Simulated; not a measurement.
```
CELL_PARAMETERS angstrom
5.15216 0.00000 0.00000
0.00000 5.15216 0.00000
0.00000 0.00000 5.33404
ATOMIC_POSITIONS crystal
Cs 0.00000 0.00000 0.00000
Cd 0.50000 0.50000 0.50000
Cl 0.00000 0.50000 0.50000
Cl 0.50000 0.00000 0.50000
Cl 0.50000 0.50000 0.00000
```

Space group P4/mmm; changed on purpose from its base cell (biaxial strain in the a-b plane, c and atoms relaxed: -2.0 %).

The calculation used an electronic-structure code, DFT r2SCAN, scalar-relativistic, plane waves, PAW.

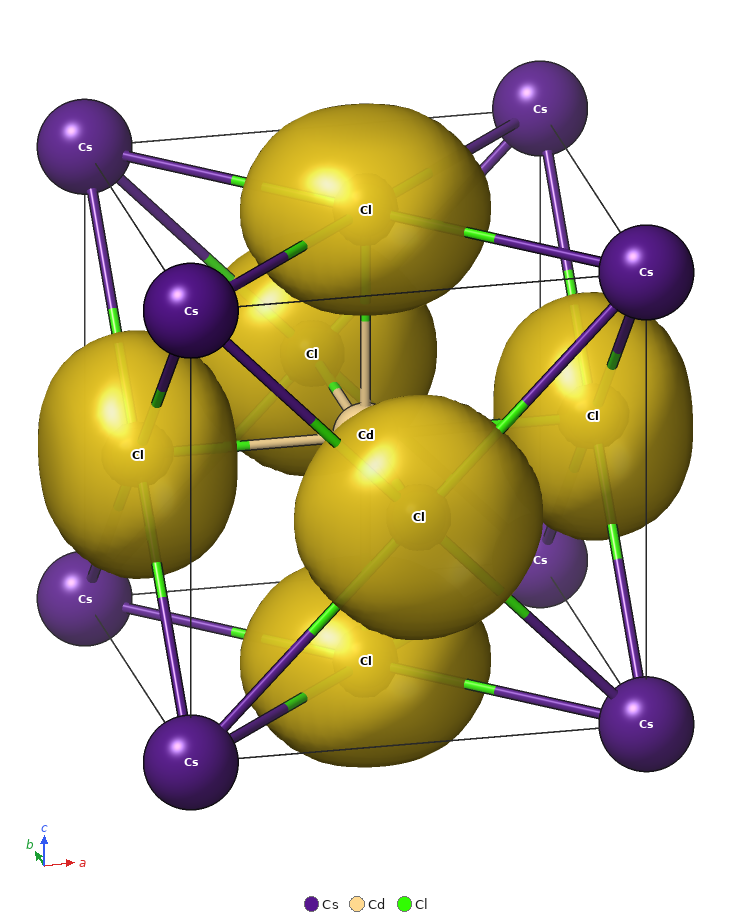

CsCdCl₃. Isosurface of the ELF at 0.65 (yellow), seen at an oblique angle. Core shells and regions of very low density are left out. Sticks mark near contacts.

In a PAW calculation such maps are meaningful between the atoms, not at the nuclei.

Question: Where are the electrons localised?

Answer: At this value the surface marks out three regions wrapped around Cl (the valence shell of each), counted in one cell of 5 atoms. Any copies at cell faces, edges or corners count once. Along the contacts the grid gives the following. Cd–Cl (2.58 Å): the ELF peaks at about 0.85 in the valence shell of Cl, 0.8 Å from its nucleus, and drops to about 0.10 between the two atoms; no shared electron pair shows on this line. Cs–Cl (3.64 Å): the ELF is about 0.05 at the midpoint: a largely ionic contact.

Question: Does the calculation make it a metal, or give it a gap?

Answer: It is gapped, with a Kohn–Sham gap of 2.5 eV at the computed k-points, an upper bound to the gap of this method.

Run time: the r2SCAN cell relaxation behind this (5 atoms in its input) took 95 s on one thread of Intel Xeon Platinum 8259CL (Skylake/Cascade Lake), with a peak memory of 0.83 GiB. Command: `dft run input.yaml --threads 1 --pin off --max-ram 2560MiB --backend cpu --events-out ev --progress --plain --runs-dir out`. The host was shared, so the time is rough. The program was a development build.
